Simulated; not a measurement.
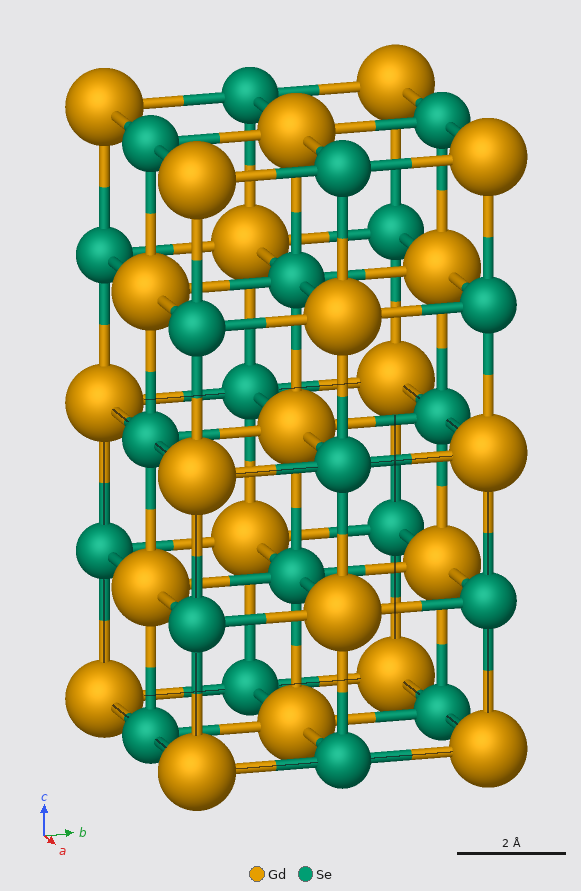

The image is a ball-and-stick drawing of a crystal, viewed slightly off an axis. One conventional unit cell is drawn solid; the view covers 1×1×2 cells.

- The stoichiometry is GdSe.
- Its lattice is face-centred cubic, its space group Fm-3m (No. 225).
- In terms of structure types, this is rock salt (NaCl type).
- The cell comprises 4 formula units: 4 Gd, 4 Se.
- About every Gd there are six Se in an octahedral arrangement at about 2.8 Å. Around each Se lie six Gd in an octahedral arrangement at about 2.8 Å.
- The bonds build a three-dimensional framework.

The initial geometry was a structure as deposited in the Crystallography Open Database. The cell was then strained or its atoms displaced on purpose. A calculation with the program used it as input.

At this level of theory the cell isn't at rest (compressed, at 7 GPa), so its distances can differ from those at equilibrium, the more so the softer the solid.

Time and hardware: the run behind this (2 atoms in its input) took 54 s on one thread (processor not recorded). The program was a development build.
